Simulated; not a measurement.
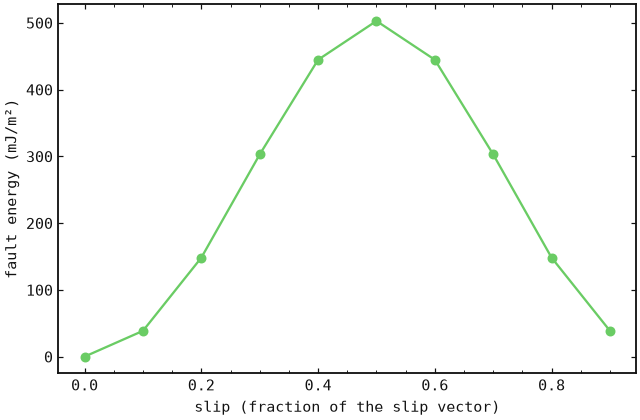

The figure shows the fault energy against slip for PtSe₂, space group P-3m1 (No. 164).

The given structure:
```xyz
6
Lattice="-3.7240 0.0000 0.0000 -1.8620 -3.2251 0.0000 0.0000 0.0000 10.1240" Properties=species:S:1:pos:R:3 pbc="T T T"
Pt    0.0000    0.0000    7.5930
Pt    0.0000    0.0000    2.5310
Se   -1.8620   -1.0750    8.8585
Se   -1.8620   -1.0750    3.7965
Se   -3.7240   -2.1501    1.2655
Se   -3.7240   -2.1501    6.3275
```

How it was computed, with an electronic-structure code: rigid slide of a crystal across a plane by tilting cell vector c, one fault a cell, unrelaxed, by plane-wave density functional theory with PAW datasets, free energies less that of the undisturbed cell; scalar-relativistic. Level: PBE with D3(BJ), no spin polarisation.

wave cutoff 420 eV; k mesh 14×14×5; occupations Gaussian; smearing width 0.15 eV; k shift (0, 0, 0) (mesh steps); start as given; height of the cut 0 (fraction of cell vector c); slip vector (1, 0) (multiples of cell vectors a and b).

The points at slip 0.6, 0.7, 0.8 and 0.9 follow from computed ones by symmetry.

Question: How high is the barrier to slip, and is there a metastable fault?

Answer: The highest fault energy among the points, a lower bound to the barrier to rigid slip along this vector, is 503 mJ/m² at slip 0.5; no local minimum, hence no metastable fault, shows among the points.

Question: What does the calculation give for the spacing at cut?

Answer: 2.53 Å.

Caveats: reference crystal is not relaxed.

Time and hardware: 6 of the runs behind this (PBE+D3(BJ) single point; inputs of 6 atoms) needed 14 to 52 s of wall time each (median 51 s), on 2 threads of Intel Xeon Platinum 8488C (Sapphire Rapids). Launch command: `dft run input.yaml --threads 2 --pin off --max-ram 5120MiB --backend cpu --events-out ev --progress --plain --runs-dir out`. The hosts were shared, and the program was a development build.
